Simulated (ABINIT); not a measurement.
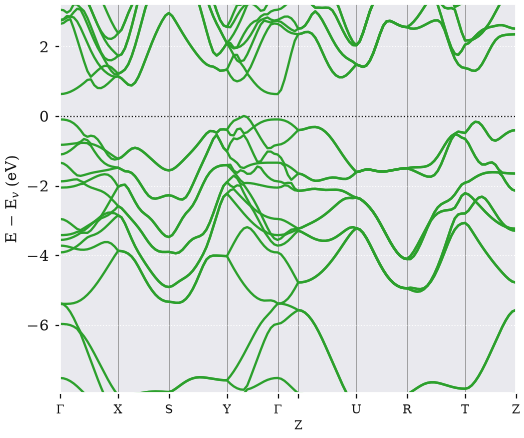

Band structure. Energies are counted from the top of the valence band. The path runs straight from each named point to the next.

What lattice type does the k path imply?

Answer. A primitive orthorhombic lattice: the path Γ–X–S–Y–Γ–Z–U–R–T–Z runs through the special points of its Brillouin zone.

Structure: GeSe, space group Pnma (No. 62), 8 atoms in the cell; a = 10.79 Å, b = 3.82 Å, c = 4.38 Å, α = 90.00°, β = 90.00°, γ = 90.00°.

Level of theory: PBE, JTH PAW PBE v2.0, no spin polarisation, no spin-orbit coupling, 3×6×5 k mesh, 599 eV cutoff, Fermi-Dirac smearing of 0.05 eV; code ABINIT 10.8.3 (patched build).

What does the band structure say about the gap?

Answer. A semiconductor. The gap along this path is 0.63 eV and indirect, from the valence-band top between Y and Γ to the conduction-band bottom at Γ; the smallest direct gap is 0.73 eV, at Γ. At Γ the top valence band lies only 0.10 eV lower.

How much do the top valence band and the lowest conduction band disperse along the path?

Answer. The top valence band spans 1.6 eV and the lowest conduction band 2.3 eV.

What are the direct gaps at X, Γ and Z?

Answer. The direct gaps are 2.37 eV at X, 0.73 eV at Γ and 2.76 eV at Z.

Spin-orbit coupling is left out, which matters for Se and Ge. LDA, GGA and most meta-GGA functionals understate gaps. In reduced coordinates of the cell that was run, X is (0, 0.5, 0), S is (0, 0.5, 0.5), Y is (0, 0, 0.5), Z is (0.5, 0, 0), U is (0.5, 0.5, 0), R is (0.5, 0.5, 0.5) and T is (0.5, 0, 0.5).

Timing: the PBE band structure behind this (8 atoms in its input) needed 30 min (wall time) on one thread of Arm Neoverse V2. Command: `abinit run.abi > log 2>&1`. The host was shared with other jobs, which can slow a run.
